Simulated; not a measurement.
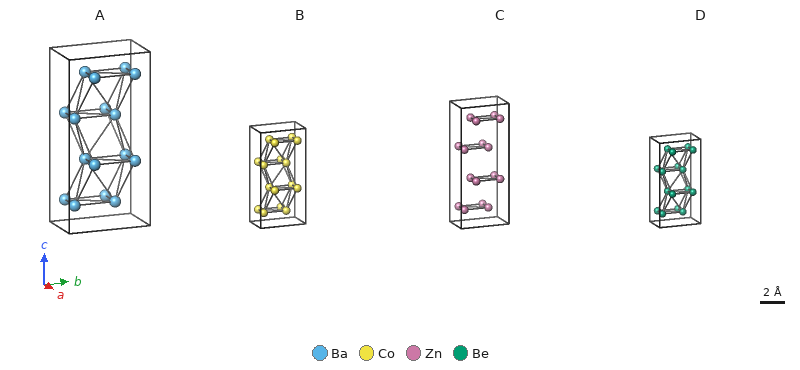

One structure type (space group P6_3/mmc for the parent) with different elements on its sites, each relaxed in cell and atoms to zero pressure (within 0.1 GPa). A ball-and-stick model of the cell of the calculation, reduced to other axes, repeated to show the pattern, seen slightly off an axis. Lengths and directions refer to the drawn axes.

These are results of an electronic-structure code, DFT PBE, scalar-relativistic, plane waves, PAW, not measurements. Settings: plane-wave cutoff 420 eV; occupations gaussian; smearing width 0.1 eV. The k-mesh is chosen for each cell (12×12×6, 21×21×10, 18×18×10, 21×21×12). Spin polarisation is switched on in some of the runs only.

**Give the formulas, and rank the crystals by volume per atom, smallest first.**

D = Be (7.9 Å³), B = Co (10.9 Å³), C = Zn (15.3 Å³), A = Ba (63.5 Å³).

Run times: 4 of the runs behind this (PBE cell relaxation; inputs of 2 atoms) took 7.6 s to 3 min of wall time each, on one thread (processor not recorded). The program was a development build.
